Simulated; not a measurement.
System: Cu, space group Fm-3m (No. 225).

Input of the run:
```
crystal:
  lattice:
    - [0.0, 1.8271869939, 1.8271869939]
    - [1.8271869939, 0.0, 1.8271869939]
    - [1.8271869939, 1.8271869939, 0.0]
  atoms:
    - { symbol: Cu, position: [0.0, 0.0, 0.0] }
basis:
  ecutwfc: 420
kpoints:
  mp_grid: { grid: [20, 20, 20] }
hamiltonian:
  xc: pbe
scf:
  occupations: { method: fermi_dirac, width: 0.15 }
output:
  eigenvalues: true
phonons:
  method: dfpt
  eigenvectors: true
  qmesh: [2, 2, 2]
  temperatures: { t_max: 1000, t_step: 100 }
  qpath:
    path:
      - [[0.0, 0.0, 0.0], [0.5, 0.0, 0.5], [0.625, 0.25, 0.625]]
      - [[0.375, 0.375, 0.75], [0.0, 0.0, 0.0], [0.5, 0.5, 0.5], [0.5, 0.25, 0.75], [0.5, 0.0, 0.5]]
    npoints: 8
```

Command:
```bash
dft run input.yaml --threads 1 --pin off --max-ram 3072MiB --backend cpu --events-out ev --progress --plain --runs-dir out
```

Computed with an electronic-structure code: harmonic phonon frequencies at the irreducible points of a q mesh with atoms at rest in the given cell, q in fractions of the reciprocal cell vectors, no long-range term at q = 0, imaginary frequencies are negative, the first points where there are many; plane waves with PAW datasets. Level: PBE, no spin polarisation.

- wave cutoff: 420 eV
- k mesh: 20×20×20
- occupations: Fermi–Dirac
- smearing width: 0.15 eV
- volume relative to the relaxed cell: 1.02
- phonon method: linear response
- q mesh: 2×2×2

What does the calculation give for the phonon frequencies at several wave vectors (in fractions of the reciprocal vectors of the given cell)?

No frequency is imaginary, so the structure is stable to these displacements at the wave vectors computed. The highest mode among the wave vectors computed lies at 231.1 cm⁻¹, at (0 0 −0.5).

```json
{"at": "(0 0 0)", "frequency (cm⁻¹)": "0.0"}
{"at": "(0 0 0)", "frequency (cm⁻¹)": "0.0"}
{"at": "(0 0 0)", "frequency (cm⁻¹)": "0.0"}
{"at": "(0 0 -0.5)", "frequency (cm⁻¹)": "109.5"}
{"at": "(0 0 -0.5)", "frequency (cm⁻¹)": "109.5"}
{"at": "(0 0 -0.5)", "frequency (cm⁻¹)": "231.1"}
{"at": "(0 -0.5 -0.5)", "frequency (cm⁻¹)": "161.6"}
{"at": "(0 -0.5 -0.5)", "frequency (cm⁻¹)": "161.6"}
{"at": "(0 -0.5 -0.5)", "frequency (cm⁻¹)": "226.9"}
```

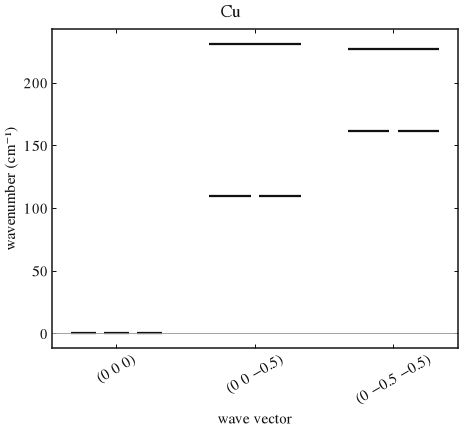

Imaginary frequencies are drawn as negative.

Note: metal sensitive to the k mesh.

Timing: the PBE phonon run behind this took 64 s on one thread of AMD EPYC 7R13 (Zen 3), with a peak memory of 1.2 GiB. The host was shared, so the time is rough. The program was a development build.
